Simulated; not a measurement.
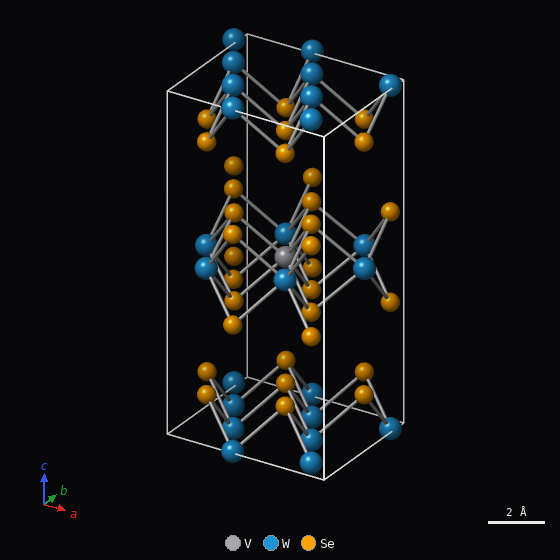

Structure drawing (ball-and-stick), viewed slightly off an axis. The supercell is outlined; an atom on or near a face, edge or corner is repeated at each equivalent position. The host is WSe2, in a cell of 42 sites, and the cell is neutral.

Name the defect and give its surroundings.

Vanadium on a tungsten site (a substitutional impurity). It is bonded to six Se in a trigonal prismatic arrangement at about 2.5 Å. Some metal-metal contacts may not be counted.

Method used: unnamed code, DFT PBE+D3(BJ), scalar-relativistic, plane waves, PAW. It ran with a 420 eV plane-wave basis, 2×2×2 k-mesh, Gaussian smearing of 0.01 eV, collinear spins.

Does the defect carry a magnetic moment?

Yes, a net moment of 0.4 μB per cell in this solution.

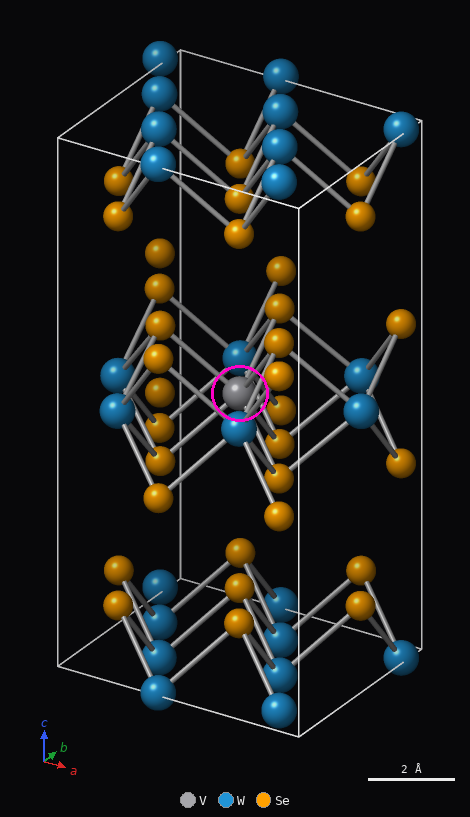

The same cell with a ring at the defect's site.

The atoms were relaxed in the host's cell with the program, DFT PBE+D3(BJ), scalar-relativistic, plane waves, PAW.
